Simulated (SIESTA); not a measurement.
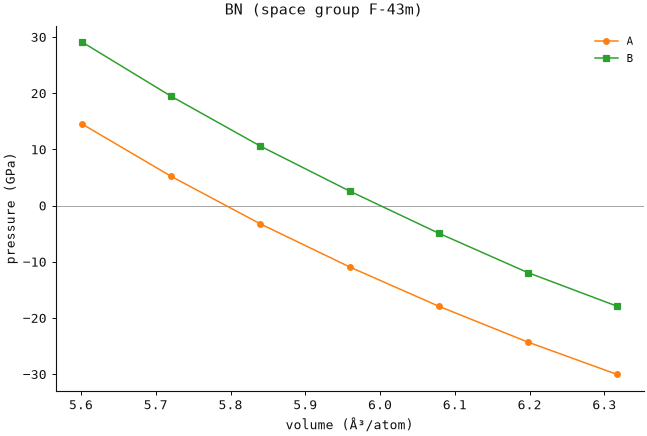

The figure shows the pressure against volume, with one curve for each functional, for BN (space group F-43m). The labels are replaced by letters. In alphabetical order the cases are: LDA; PBE.

Computed with SIESTA 5.4.2: DFT in numerical atomic orbitals with pseudopotentials, no spin polarisation; energies at scaled volumes of the given cell, shape and fractions fixed, counted from the fit's minimum, third-order Birch-Murnaghan fit. All runs: no spin polarisation.

k mesh 13×13×13; occupations Fermi–Dirac; smearing width 0.05 eV; potentials PseudoDojo 0.4 standard, converted to PSML, two zetas on semicore shells.

Question: Which letter stands for which functional?

Answer: A: LDA; B: PBE.

Keep in mind: mulliken charges mean little with such far-reaching orbitals.

Time and hardware: 16 timed runs behind this (inputs of 2 atoms) took 94 s to 30 min of wall time each (median 3.9 min), on one thread of Intel Xeon Platinum 8488C (Sapphire Rapids) or Intel Xeon at 2.5 GHz (Skylake/Cascade Lake). The hosts were shared with other jobs.
